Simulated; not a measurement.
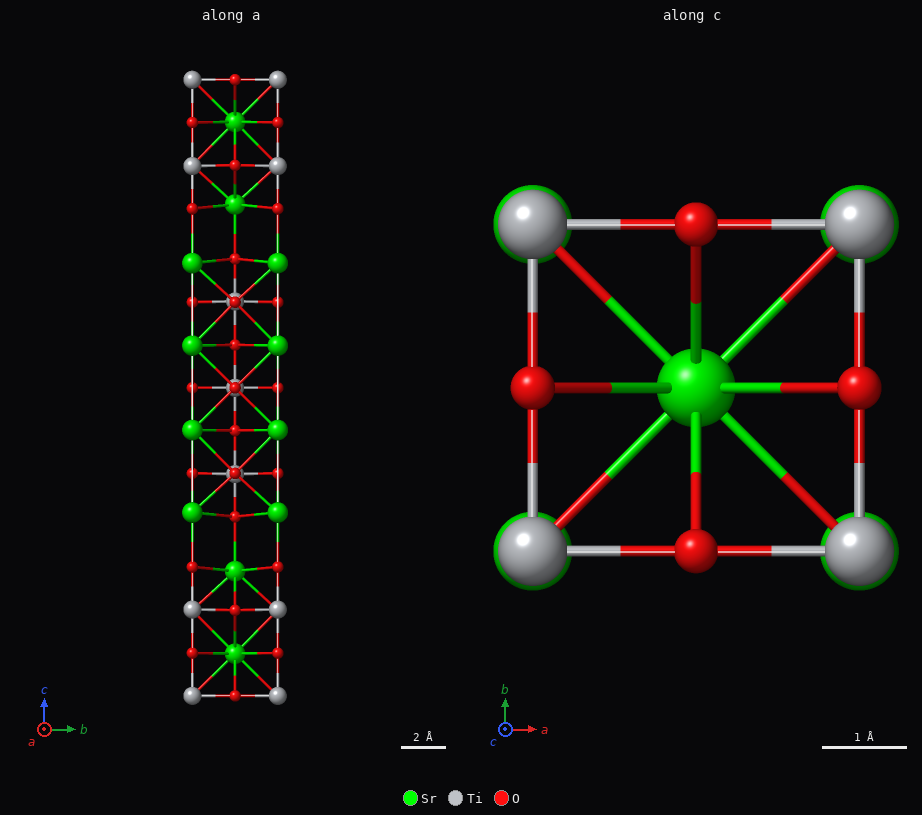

Ball-and-stick representation of a periodic structure, projected along the a axis and along the c axis. One conventional unit cell is framed, with atoms on its boundary repeated.

Sr$_{4}$Ti$_{3}$O$_{10}$, space group I4/mmm (No. 139), a = 3.90 Å, b = 3.90 Å, c = 28.15 Å, α = 90.00°, β = 90.00°, γ = 90.00°.

Run with DFT, PBE, plane waves, PAW and these settings: a basis cut at 420 eV, k-points about 0.23 Å⁻¹ apart, Fermi-Dirac smearing of 0.02 eV, no spin polarisation.

Is the electronic structure metallic or gapped?

Answer. A semiconductor at this level, with a gap of 1.89 eV, indirect; the smallest direct gap is 2.21 eV.

State the hydrostatic pressure.

Answer. The computed pressure is 3.6 GPa (compressed: it would expand).

It goes back to a structure listed in the Materials Project. Earlier steps of the study may have refined or changed the cell and positions. The program was used for an electronic-structure calculation on it.

Run time: the PBE band structure behind this (17 atoms in its input) took 8.6 s on one NVIDIA H100 GPU, with 4 threads of AMD EPYC 7R13 (Zen 3). The host was shared, so the time is rough. The program was a development build.
